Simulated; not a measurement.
Structure data:

```
CELL_PARAMETERS angstrom
4.88037 0.00000 0.00000
0.00000 4.88037 0.00000
0.00000 0.00000 3.36719
ATOMIC_POSITIONS crystal
Hf 0.00000 0.00000 0.00000
Hf 0.50000 0.50000 0.50000
O 0.19296 0.80704 0.50000
O 0.30704 0.30704 0.00000
O 0.69296 0.69296 0.00000
O 0.80704 0.19296 0.50000
```

**What crystal do these data define?**

The structure is one of HfO2. The space group is P4_2/mnm (No. 136); the lattice is primitive tetragonal. Among the common structure types it is rutile. The cell has 6 atoms, namely 2 Hf, 4 O. Each Hf is bonded to six O in a distorted octahedral arrangement at 2.12 to 2.15 Å. Each O has three Hf at 2.12 to 2.15 Å. Some metal-metal contacts may not be counted. The bonds build a three-dimensional framework.

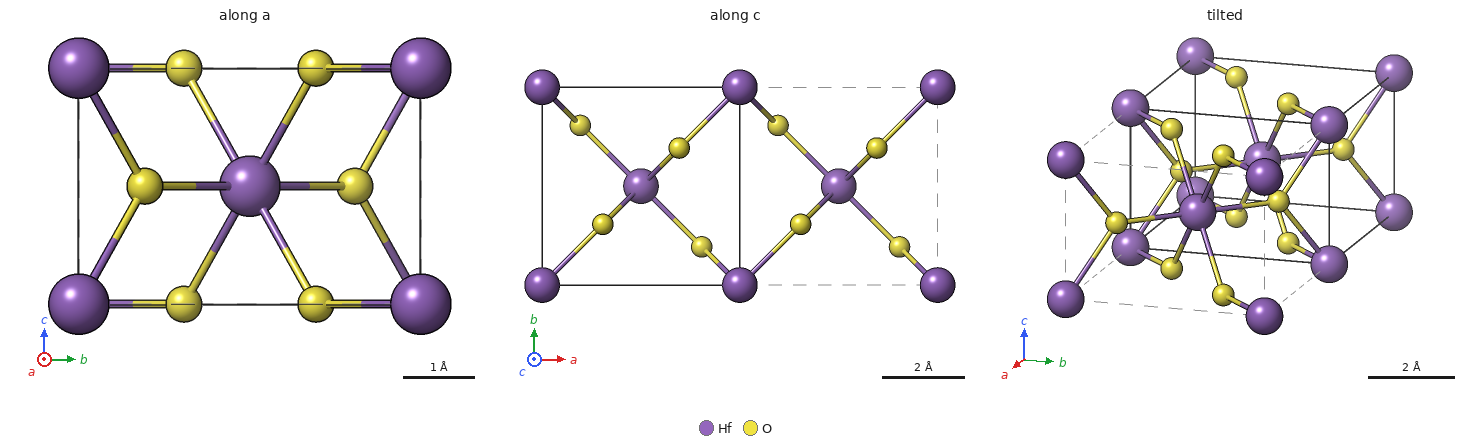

We look at a ball-and-stick model of the crystal along the a axis, along the c axis and slightly off an axis. Shown are 2×1×1 repeats of the conventional unit cell, one of them outlined in solid lines. Colours: hafnium purple, oxygen yellow.

Starting structure: a structure listed in the Materials Project. Earlier steps of the study may have refined or changed the cell and positions. The program was used for an electronic-structure calculation on it.

At this level of theory the cell isn't at rest (stretched, at -9 GPa), so its distances can differ from those at equilibrium, the more so the softer the solid.

Time and hardware: the run behind this (6 atoms in its input, 3 SCF iterations) needed 22 s (wall time) on one thread of AMD EPYC 7R43 (Zen 3), with a peak memory of 0.48 GiB. Launch command: `dft run input.yaml --threads 1 --pin off --max-ram 2560MiB --backend cpu --events-out ev --progress --plain --runs-dir out`. The host was shared, and the program was a development build.
